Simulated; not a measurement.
**Hf9Si7O32 (charge −1): geometry relaxation (part 1 of 6)**

Hf9Si7O32 (defect cell, 48 atoms in the cell, total charge −1), computed with DFT PBE, scalar-relativistic, plane waves, PAW, spin-polarised.

The structure derives from an entry of the Crystallography Open Database. It belongs to a series of runs on one base structure; here: Hf on a Si site (b), charge -1, atoms relaxed at the host's cell.

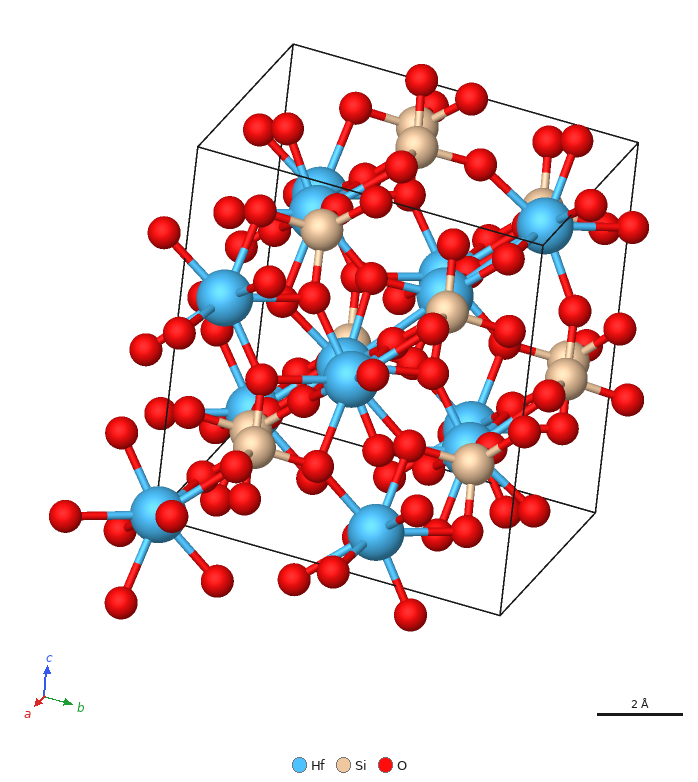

Figure 1. The structure as given in the input (ball-and-stick view of the cell of the calculation, seen slightly off an axis; bonded neighbours outside the cell are drawn too). An atom can appear more than once, as a periodic image.

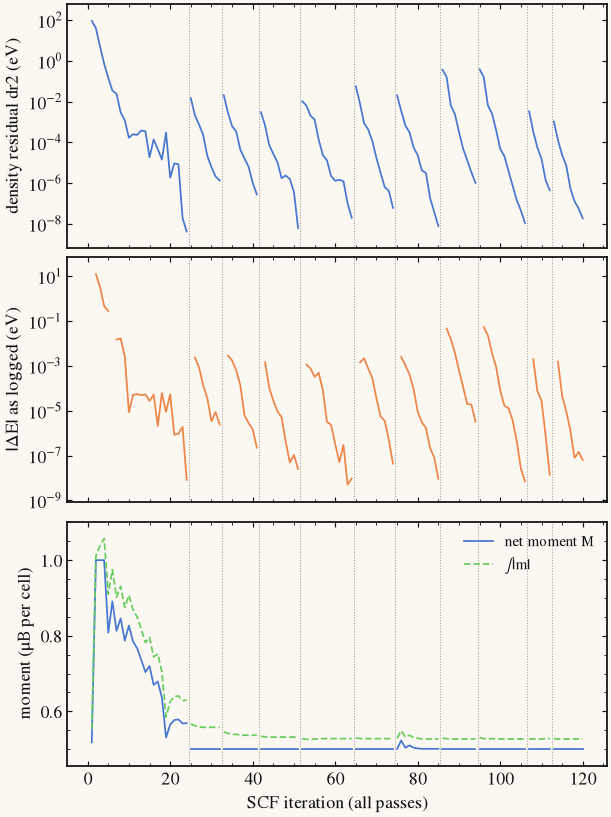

Figure 2. Convergence of the self-consistent field: density residual dr2, size of the energy change and magnetic moment against the SCF iteration. The dotted lines part the SCF passes of the relaxation: geometry steps, rejected trials and re-solves on a re-selected basis. The 11 passes take 6 to 24 iterations each, 120 in all. The net moment starts and ends at 0.5 μB per cell.

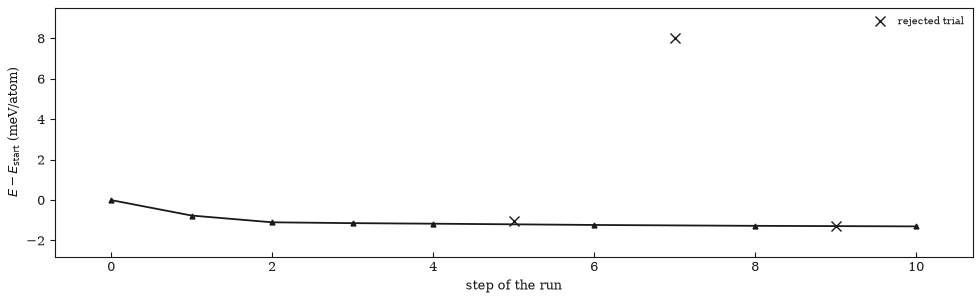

Figure 3. Progress of the relaxation, step by step (the first geometry is step 0 here and step 1 in the log).

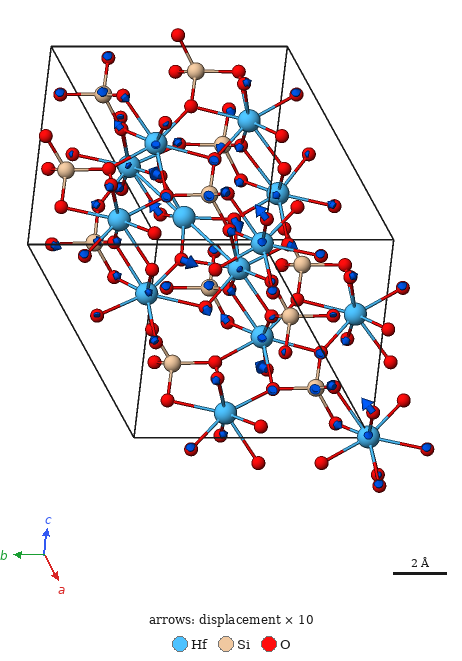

Figure 4. The starting structure with the displacements as blue arrows, magnified 10 times (ball-and-stick view of the cell of the calculation, with bonded neighbours outside it, seen at an oblique angle). The largest moves, 0.073 Å, are those of O21, O29, O33 and O41. Largest moves by element: O 0.073 Å, Si 0.041 Å, Hf 0.029 Å. The cell stays as it was. Distances before and after: Hf2–O33 2.220 → 2.164 Å, Hf9–O21 1.899 → 1.928 Å, Hf5–O43 2.124 → 2.147 Å, Hf2–O19 2.162 → 2.180 Å. Among the angles that change: O21–Hf9–O29 90.4° → 86.4°, Hf6–O29–Hf9 142.6° → 138.7°, Hf2–O37–Si16 151.8° → 149.1°. Over 10 geometry steps the energy falls by 1.3 meV per atom. The largest force component goes from 0.33 to 0.0086 eV/Å. The line search rejected the trial steps at points 5, 7, 9 (counted from 0) and went back. (Atoms are counted from 1 in the order of the input.)

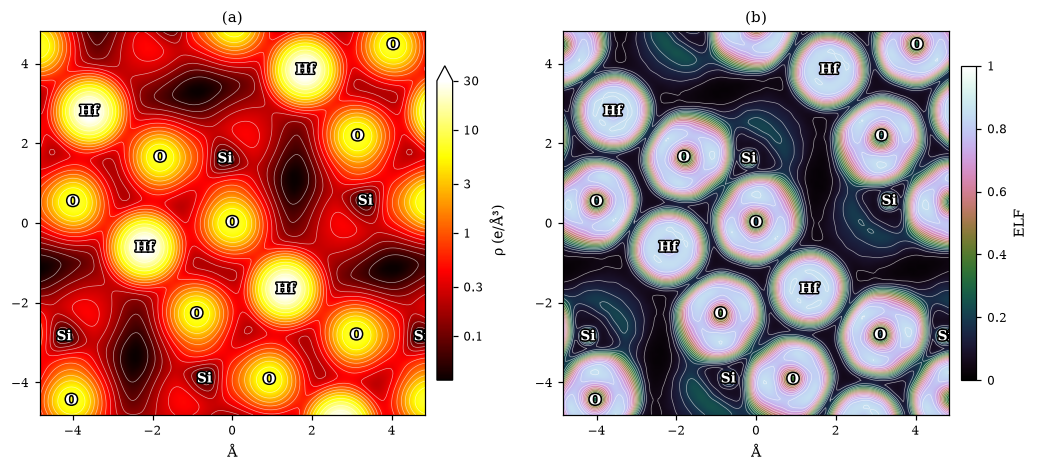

Figure 5. (a) valence charge density (pseudo); (b) electron localisation function on the (100) plane of the calculation cell. Atoms in the plane: Hf, Si and O. Si–O (1.63 Å): ρ at the midpoint is about 1.2 e/Å³; the ELF peaks at about 0.85 between the atoms (a shared but strongly polarised pair). Hf–O (2.13 Å): ρ at the midpoint is about 0.65 e/Å³; the ELF peaks at about 0.85 in the valence shell of O, 0.6 Å from its nucleus, and drops to about 0.15 between the two atoms (no shared pair; the contact is polar). Away from the nuclei the density in this plane falls to 0.04 e/Å³ at its lowest. The strong features right at Hf lie inside the PAW spheres (semicore, d or f shells) and say nothing about bonding. In a PAW calculation such maps are meaningful between the atoms, not at the nuclei.

These pictures come from the run below.

**Input**
```yaml
crystal:
  lattice:
    - [0.0, -6.6454903868, -6.014447509]
    - [6.6454903868, 0.0, 6.014447509]
    - [-6.6454903868, 0.0, 6.014447509]
  atoms:
    - { symbol: Hf, position: [0.0, 0.125, 0.625] }
    - { symbol: Hf, position: [0.5, 0.882868832, 0.882868832] }
    - { symbol: Hf, position: [0.0, 0.625, 0.125] }
    - { symbol: Hf, position: [0.5, 0.367131168, 0.367131168] }
    - { symbol: Hf, position: [-0.0057475033, 0.5048657857, 0.5048657857] }
    - { symbol: Hf, position: [0.5, 0.239386711, 0.7451342143] }
    - { symbol: Hf, position: [0.0057475033, 0.010613289, 0.010613289] }
    - { symbol: Hf, position: [0.5, 0.7451342143, 0.239386711] }
    - { symbol: Hf, position: [0.5, 0.625, 0.625], spin: 0.2 }
    - { symbol: Si, position: [0.0, 0.375, 0.875] }
    - { symbol: Si, position: [0.5, 0.125, 0.125] }
    - { symbol: Si, position: [0.0, 0.875, 0.375] }
    - { symbol: Si, position: [0.0057238379, 0.2580617258, 0.2580617258] }
    - { symbol: Si, position: [0.5, -0.0080617258, 0.4976621121] }
    - { symbol: Si, position: [-0.0057238379, 0.7523378879, 0.7523378879] }
    - { symbol: Si, position: [0.5, 0.4976621121, -0.0080617258] }
    - { symbol: O, position: [0.1877231636, 0.2558761946, 0.2558761946] }
    - { symbol: O, position: [0.6846490446, -0.0077960944, 0.5038176938] }
    - { symbol: O, position: [0.1817377193, 0.7608087772, 0.7608087772] }
    - { symbol: O, position: [0.6846490446, 0.5038176938, -0.0077960944] }
    - { symbol: O, position: [0.5, 0.615209871, 0.412409975], spin: 0.2 }
    - { symbol: O, position: [-0.0094400567, 0.372464455, 0.6887803738] }
    - { symbol: O, position: [0.5, 0.1286065417, 0.9439117876] }
    - { symbol: O, position: [1.0094400567, 0.8819045117, 0.1982204305] }
    - { symbol: O, position: [0.3153509554, 0.3191686491, 0.8075548609] }
    - { symbol: O, position: [0.8182622807, 0.0790710578, 0.0790710578] }
    - { symbol: O, position: [0.3153509554, 0.8075548609, 0.3191686491] }
    - { symbol: O, position: [0.8122768364, 0.568153031, 0.568153031] }
    - { symbol: O, position: [0.5, 0.412409975, 0.615209871], spin: 0.2 }
    - { symbol: O, position: [0.0094400567, 0.1982204305, 0.8819045117] }
    - { symbol: O, position: [0.5, 0.9439117876, 0.1286065417] }
    - { symbol: O, position: [-0.0094400567, 0.6887803738, 0.372464455] }
    - { symbol: O, position: [0.297200104, 0.634790129, 0.634790129], spin: 0.2 }
    - { symbol: O, position: [0.8163159188, 0.3680954883, 0.877535545] }
    - { symbol: O, position: [0.3153052459, 0.1213934583, 0.1213934583] }
    - { symbol: O, position: [0.8163159188, 0.877535545, 0.3680954883] }
    - { symbol: O, position: [0.5, 0.681846969, 0.9941238054] }
    - { symbol: O, position: [0.0116137882, 0.4424451391, 0.2577960944] }
    - { symbol: O, position: [0.5, 0.1709289422, 0.4891912228] }
    - { symbol: O, position: [-0.0116137882, 0.9308313509, 0.7461823062] }
    - { symbol: O, position: [0.702799896, 0.837590025, 0.837590025], spin: 0.2 }
    - { symbol: O, position: [0.1836840812, 0.5612196262, 0.0517795695] }
    - { symbol: O, position: [0.6846947541, 0.3060882124, 0.3060882124] }
    - { symbol: O, position: [0.1836840812, 0.0517795695, 0.5612196262] }
    - { symbol: O, position: [0.0116137882, 0.2577960944, 0.4424451391] }
    - { symbol: O, position: [0.5, 0.9941238054, 0.681846969] }
    - { symbol: O, position: [-0.0116137882, 0.7461823062, 0.9308313509] }
    - { symbol: O, position: [0.5, 0.4891912228, 0.1709289422] }
  host:
    lattice:
      - [-3.3227451934, 3.3227451934, 3.0072237545]
      - [3.3227451934, -3.3227451934, 3.0072237545]
      - [3.3227451934, 3.3227451934, -3.0072237545]
    atoms:
      - { symbol: Hf, position: [0.75, 0.25, 0.5] }
      - { symbol: Hf, position: [0.0, 0.0, 0.0] }
      - { symbol: Si, position: [0.25, 0.75, 0.5] }
      - { symbol: Si, position: [0.5, 0.5, 0.0] }
      - { symbol: O, position: [0.1347369474, 0.3189317713, 0.8158051761] }
      - { symbol: O, position: [0.0689317713, 0.7531265952, 0.6841948239] }
      - { symbol: O, position: [0.5031265952, 0.3189317713, 0.1841948239] }
      - { symbol: O, position: [0.0689317713, 0.3847369474, 0.3158051761] }
      - { symbol: O, position: [0.6152630526, 0.9310682287, 0.6841948239] }
      - { symbol: O, position: [0.6810682287, 0.8652630526, 0.1841948239] }
      - { symbol: O, position: [0.2468734048, 0.9310682287, 0.3158051761] }
      - { symbol: O, position: [0.6810682287, 0.4968734048, 0.8158051761] }
total_charge: -1
basis:
  ecutwfc: 420
  xc_grid: 2
kpoints:
  mp_grid: { grid: [2, 2, 2], shift: [0.5, 0.5, 0.5] }
hamiltonian:
  xc: pbe
scf:
  occupations: { method: gaussian, width: 0.01 }
output:
  forces: true
  stress: false
  eigenvalues: true
  populations: true
  charged_corrections:
    defect_position: [0.5, 0.625, 0.625]
    epsilon: [[12.6905, 0.0, 0.0], [0.0, 12.6905, 0.0], [0.0, 0.0, 12.4803]]
  write_density: true
  write_potential: true
  elf: true
  volumetric_format: npy
magnetization:
  spin_polarized: true
relax:
  adjacent_minimum: "off"
  f_tol: 0.025
  max_steps: 45
```

Run as:
```bash
dft run input.yaml --threads 4 --pin off --max-ram 10240MiB --backend cpu --events-out ev --progress --plain --runs-dir out
```

**What the program printed**
```
Engine: dft, x86_64-unknown-linux-gnu
Pseudopotentials: kind: paw
Pseudopotential: Hf, paw, valence charge 26, recommended cutoff 420 eV (normal), Hf.paw
Pseudopotential: Si, paw, valence charge 4, recommended cutoff 420 eV (normal), Si.paw
Pseudopotential: O, paw, valence charge 6, recommended cutoff 420 eV (normal), O.paw
Functional definition: PBE
  parameter kappa = 0.804
  parameter beta = 0.06672455060314922
  exchange = pbe_x(kappa = kappa, mu = beta*pi^2/3)
  correlation = pbe_c(beta = beta)
Crystal: 48 atoms, lattice volume = 531.227 Å³
Basis set: ecut = 420 eV, 10349 PW (Γ), exchange–correlation on 120×120×120 points (8 copies of the dense FFT grid, shifted against one another)
Bands: 276, of which v1, the nominal top of the filled ones, is band 228 counted from 1 (227 counted from 0)
Symmetry: 8 space group operations
Space group: I-42m (ITA 121), of the structure as read, at distance tolerance 8.1e-5 Å
Magnetic group: BNS 121.327 (UNI 987), of the structure as read, at distance tolerance 8.1e-5 Å
k-points: 3 of 8 (time reversal used)
Non-local potential: Hf, projectors of the file, l = 0: 3, l = 1: 2, l = 2: 2, l = 3: 3
Non-local potential: Si, projectors of the file, l = 0: 2, l = 1: 2, l = 2: 2
Non-local potential: O, projectors of the file, l = 0: 2, l = 1: 2, l = 2: 1
PAW form: soft (Blöchl's): semilocal exchange-correlation on the pseudo side does not see the compensation charge
PAW one-centre angular grid: Hf, 590 points (default); XC on 64 Gauss nodes
PAW one-centre angular grid: Si, 110 points (default); XC on 64 Gauss nodes
PAW one-centre angular grid: O, 110 points (default); XC on 64 Gauss nodes
Initial density: superposition of atomic densities (chi_scale 0.1, normalization cell, long waves kept (reshape's long-wave potential 0.39 eV rms))
Starting moments: Σ|m| = 1 μB on 5 of 48 sites
Initial wavefunctions: pseudopotential atomic-orbital guess
Functional: x = pbe(κ = 0.804, μ = 0.2195149727645171), c = pbe(β = 0.06672455060314922)
```

Cost: the PBE relaxation behind this (48 atoms in its input) took 12 min of wall time on 4 threads of Intel Xeon Platinum 8488C (Sapphire Rapids), with a peak memory of 3.2 GiB. The machine was shared, and the program was a development build.
